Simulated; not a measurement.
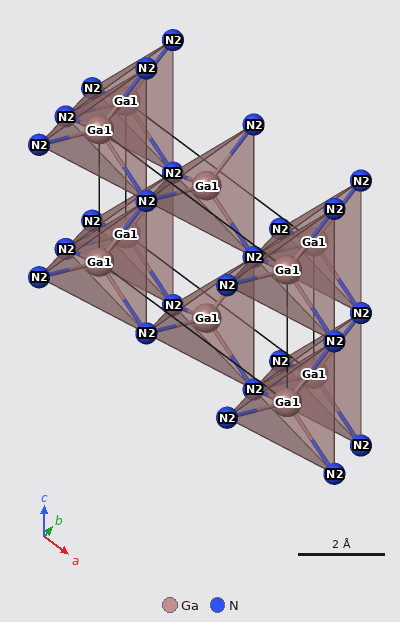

Fig. 1: The structure (polyhedral view of the cell 2 times as large as that of the calculation, set on its symmetry axes, seen slightly off an axis; polyhedra are completed across the faces of the cell; atoms are numbered from 1 in the order of the input). An atom can appear more than once, as a periodic image.

## What a change does: single-point calculation on GaN

System: GaN (Cm, 2 atoms in the cell).
Method of the first run: DFT PBE, scalar-relativistic, plane waves, PAW, no spin polarisation.

The structure derives from a Materials Project entry. Text and figures count atoms from 1; the logs count them from 0 in places.

## Input file, the first run
```yaml
crystal:
  lattice:
    - [0.0, 2.2535006075, 2.2535006075]
    - [2.2535006075, 0.0, 2.2535006075]
    - [2.2535006075, 2.2535006075, 0.0]
  atoms:
    - { symbol: Ga, position: [0.0, 0.0, 0.0] }
    - { symbol: "N", position: [0.7264663882, 0.7735336118, 0.75] }
basis:
  ecutwfc: 420
kpoints:
  mp_grid: { grid: [10, 10, 10] }
hamiltonian:
  xc: pbe
scf:
  occupations: { method: gaussian, width: 0.05 }
output:
  forces: true
  stress: true
  eigenvalues: true
```

Command:
```bash
dft run input.yaml --threads 1 --pin off --max-ram 2560MiB --backend cpu --events-out ev --progress --plain --runs-dir out
```

Hardware: 1 thread of Intel Xeon (Granite Rapids), 16 GiB of memory available, shared host.

## Output, shortened to warnings, some set-up lines, iterations and results (the first run)
```
Basis set: ecut = 420 eV, 459 PW (Γ), exchange–correlation on 48×48×48 points (8 copies of the dense FFT grid, shifted against one another)
Symmetry: 2 space group operations
k-points: 282 of 1000 (time reversal used)
Initial density: superposition of atomic densities (neutral atoms: chi_scale 0, normalization atom), corrected by the library's trained network
[...]
SCF iter   1: F=—  HF=-4167.862678 eV  |F-HF|=—  |Δ(HF+E_count)|=         —  Δρ=6.61e-4  dr2=3.30e-5  ethr=1.77e-3  ⟨swp⟩=5.0  Hψ=19120  notcnv=0
SCF iter   2: F=—  HF=-4167.862978 eV  |F-HF|=—  |Δ(HF+E_count)|=   2.99e-4  Δρ=3.56e-4  dr2=9.66e-6  ethr=1.83e-7  ⟨swp⟩=2.7  Hψ=8821  notcnv=0
SCF iter   3: F=—  HF=-4167.863023 eV  |F-HF|=—  |Δ(HF+E_count)|=   4.55e-5  Δρ=1.28e-4  dr2=1.26e-6  ethr=5.37e-8  ⟨swp⟩=2.0  Hψ=6000  notcnv=0
SCF iter   4: F=—  HF=-4167.863030 eV  |F-HF|=—  |Δ(HF+E_count)|=   7.09e-6  Δρ=2.42e-5  dr2=1.02e-7  ethr=7.01e-9  ⟨swp⟩=2.0  Hψ=6204  notcnv=0
SCF iter   5: F=-4167.863030 eV  HF=-4167.863030 eV  |F-HF|=4.37e-9  |Δ(HF+E_count)|=   3.20e-8  Δρ=1.11e-5  dr2=1.04e-8  ethr=5.67e-10  ⟨swp⟩=2.0  Hψ=6204  notcnv=0
SCF iter   6: F=-4167.863030 eV  HF=-4167.863030 eV  |F-HF|=8.73e-11  |Δ(HF+E_count)|=   7.13e-9  Δρ=1.66e-6  dr2=2.31e-10  ethr=5.78e-11  ⟨swp⟩=1.5  Hψ=11908  notcnv=0
SCF 1 converged in 6 iterations: F = -4167.863030 eV  dr2 = 2.31e-10
SCF converged after 6 iterations
Free energy (F): -4167.863030 eV
Harris-Foulkes:  -4167.863030 eV  (|F-HF|=8.73e-11)
Internal energy: -4167.863030 eV  (E = F + TS)
E sigma→0 (E₀):  -4167.863030 eV
Fermi energy:    10.574866 eV
--- Per-component energies (eV) ---
  E_band       = -5.765832
  E_kinetic    = 247.195029
  E_local      = -1950.747744  (includes V_loc(G=0)·N_el)
  E_nonlocal   = 474.292275
  E_hartree    = 897.392428
  E_xc         = -128.846193
  E_vxc        = -134.194249  (∫ρ·V_xc dr)
  E_paw        = -2120.196127  (= ΣΔE_a)
  E_vpaw       = -437.095458  (= ΣTr[D̂ρ^β])
  E_aug_tail   = 0.000088  (compensation charges beyond the density's cutoff)
  E_ewald      = -1586.952786
  E_smearing   = -0.000000  (= −TS)
  E_closure    = -0.000000  (closes the sum)
  Σ components = -4167.863030   (vs F -4167.863030, Δ=0.00e0)
--- Forces (eV/Å), atoms counted from 1 ---
  atom   1  Ga     0.66532175    -0.66532175    -0.15495763
  atom   2  N     -0.66532024     0.66532024     0.15495777
  max |Σ_I F_I| component: 1.52e-6 eV/Å
--- Stress (GPa, compression-positive) ---
        5.463744      -0.755185      -3.265715
       -0.755185       5.463744       3.265715
       -3.265715       3.265715       5.859150
  P = ⅓ Tr σ = 5.5955 GPa (55.955 kbar)
```

The second run used a changed input.

## The two runs side by side

```tsv
quantity	the first run	the second run
outcome	converged	converged
free energy per atom (eV)	−2083.9315	−2083.9177
gap on the mesh (eV)	1.59	1.55
pressure (GPa)	5.60	6.04
largest force (eV/Å)	0.954	1.294
SCF iterations	6	6
irreducible k-points	282	282
plane waves at Γ	459	459
wall time (shared host)	3.5 s	3.6 s
```

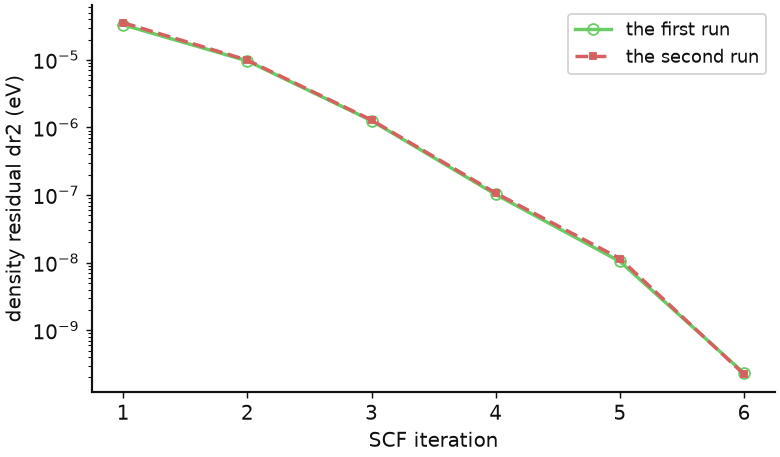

Fig. 2: Convergence of the two runs: density residual dr2 against the SCF iteration. The first run takes 6 iterations in all, and the second run takes 6.

What was changed in the input?

The change (lines with − go, lines with + come):
```diff
-    - { symbol: "N", position: [0.7264663882, 0.7735336118, 0.75] }
+    - { symbol: "N", position: [0.7813781491, 0.7186218509, 0.75] }
```

With the same functional and potentials, the second run lies 13.8 meV per atom higher. The gap on the mesh goes from 1.59 to 1.55 eV. The pressure goes from 5.60 to 6.04 GPa. The largest force goes from 0.954 to 1.294 eV/Å. The number of SCF iterations is the same.

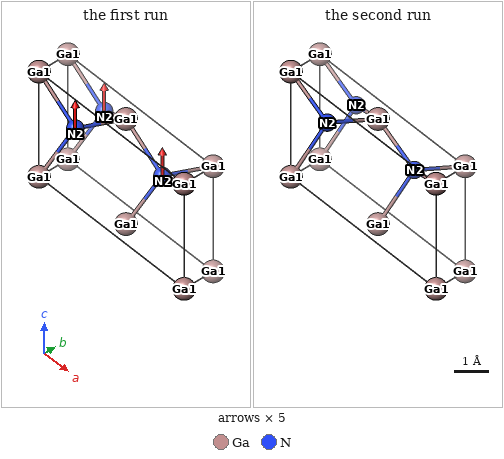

Fig. 3: The two input geometries at one scale (ball-and-stick view of the cell 2 times as large as that of the calculation, set on its symmetry axes, seen slightly off an axis). The red arrows on the first give the shifts of the atoms relative to the cell, magnified 5 times. The atom that moves furthest is N2 (0.17 Å). Ga stays in place. The cell doesn't change. Among the contacts that change: Ga1–N2 1.891 → 2.034 Å.

## Output, shortened to warnings, some set-up lines, iterations and results (the second run)
```
Basis set: ecut = 420 eV, 459 PW (Γ), exchange–correlation on 48×48×48 points (8 copies of the dense FFT grid, shifted against one another)
Symmetry: 2 space group operations
k-points: 282 of 1000 (time reversal used)
Initial density: superposition of atomic densities (neutral atoms: chi_scale 0, normalization atom), corrected by the library's trained network
[...]
SCF iter   1: F=—  HF=-4167.835125 eV  |F-HF|=—  |Δ(HF+E_count)|=         —  Δρ=6.89e-4  dr2=3.55e-5  ethr=1.77e-3  ⟨swp⟩=5.0  Hψ=19095  notcnv=0
SCF iter   2: F=—  HF=-4167.835429 eV  |F-HF|=—  |Δ(HF+E_count)|=   3.04e-4  Δρ=3.67e-4  dr2=9.92e-6  ethr=1.97e-7  ⟨swp⟩=2.7  Hψ=8819  notcnv=0
SCF iter   3: F=—  HF=-4167.835476 eV  |F-HF|=—  |Δ(HF+E_count)|=   4.77e-5  Δρ=1.32e-4  dr2=1.29e-6  ethr=5.51e-8  ⟨swp⟩=2.0  Hψ=5984  notcnv=0
SCF iter   4: F=—  HF=-4167.835483 eV  |F-HF|=—  |Δ(HF+E_count)|=   7.18e-6  Δρ=2.48e-5  dr2=1.07e-7  ethr=7.15e-9  ⟨swp⟩=2.0  Hψ=6204  notcnv=0
SCF iter   5: F=-4167.835483 eV  HF=-4167.835483 eV  |F-HF|=3.21e-9  |Δ(HF+E_count)|=   3.90e-8  Δρ=1.17e-5  dr2=1.15e-8  ethr=5.94e-10  ⟨swp⟩=2.0  Hψ=6204  notcnv=0
SCF iter   6: F=-4167.835483 eV  HF=-4167.835483 eV  |F-HF|=8.64e-11  |Δ(HF+E_count)|=   6.18e-9  Δρ=1.64e-6  dr2=2.22e-10  ethr=6.38e-11  ⟨swp⟩=1.6  Hψ=12044  notcnv=0
SCF 1 converged in 6 iterations: F = -4167.835483 eV  dr2 = 2.22e-10
SCF converged after 6 iterations
Free energy (F): -4167.835483 eV
Harris-Foulkes:  -4167.835483 eV  (|F-HF|=8.64e-11)
Internal energy: -4167.835483 eV  (E = F + TS)
E sigma→0 (E₀):  -4167.835483 eV
Fermi energy:    10.593778 eV
--- Per-component energies (eV) ---
  E_band       = -5.857979
  E_kinetic    = 247.245128
  E_local      = -1951.377085  (includes V_loc(G=0)·N_el)
  E_nonlocal   = 474.281064
  E_hartree    = 897.613851
  E_xc         = -128.866563
  E_vxc        = -134.218023  (∫ρ·V_xc dr)
  E_paw        = -2120.154708  (= ΣΔE_a)
  E_vpaw       = -437.016219  (= ΣTr[D̂ρ^β])
  E_aug_tail   = 0.000058  (compensation charges beyond the density's cutoff)
  E_ewald      = -1586.577228
  E_smearing   = -0.000000  (= −TS)
  E_closure    = -0.000000  (closes the sum)
  Σ components = -4167.835483   (vs F -4167.835483, Δ=0.00e0)
--- Forces (eV/Å), atoms counted from 1 ---
  atom   1  Ga    -0.89380614     0.89380614    -0.27623678
  atom   2  N      0.89380359    -0.89380359     0.27623708
  max |Σ_I F_I| component: 2.55e-6 eV/Å
--- Stress (GPa, compression-positive) ---
        5.802732      -1.338969       4.403426
       -1.338969       5.802732      -4.403426
        4.403426      -4.403426       6.516443
  P = ⅓ Tr σ = 6.0406 GPa (60.406 kbar)
```

For the first run: The cell is under a pressure of 5.6 GPa at this level, so it is not at its equilibrium volume. For the second run: The cell is under a pressure of 6.0 GPa at this level, so it is not at its equilibrium volume.
